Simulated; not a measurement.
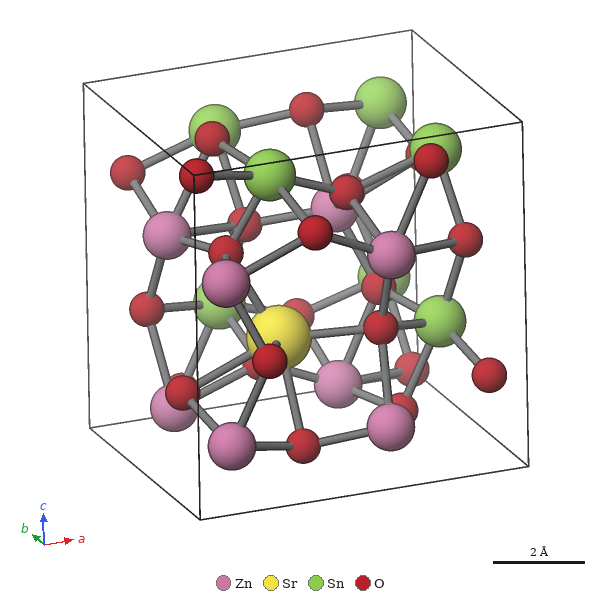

Ball-and-stick drawing of the structure, looking slightly off an axis. The parallelepiped is the supercell. The host is ZnSnO$_{3}$, in a cell of 40 sites, and the cell carries a charge of -1.

Spot the defect.

Strontium on a tin site (a substitutional impurity). It is bonded to six O at about 2.3 to 2.5 Å.

Level of theory and settings: DFT PBE, scalar-relativistic, plane waves, PAW, a basis cut at 420 eV, the zone sampled with 2×2×2 points, Gaussian smearing of 0.01 eV, collinear spins.

Does the defective cell carry a moment?

Yes, a net moment of 1.0 μB per cell in this solution.

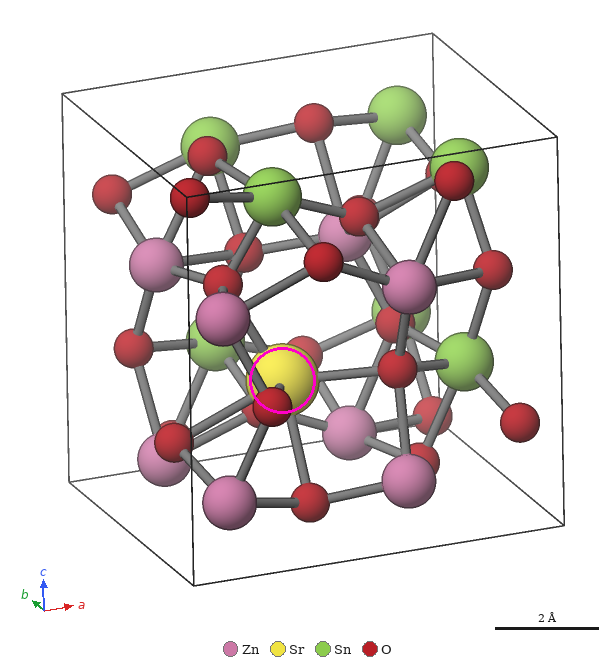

The same cell with a ring at the defect's site.

The atoms were relaxed in the host's cell with the program, DFT PBE, scalar-relativistic, plane waves, PAW.

The PBE relaxation behind this (40 atoms in its input) needed 3 min on 4 threads of Intel Xeon 6975P-C (Granite Rapids), with a peak memory of 2.4 GiB. The machine was shared with other jobs. The program was a development build.
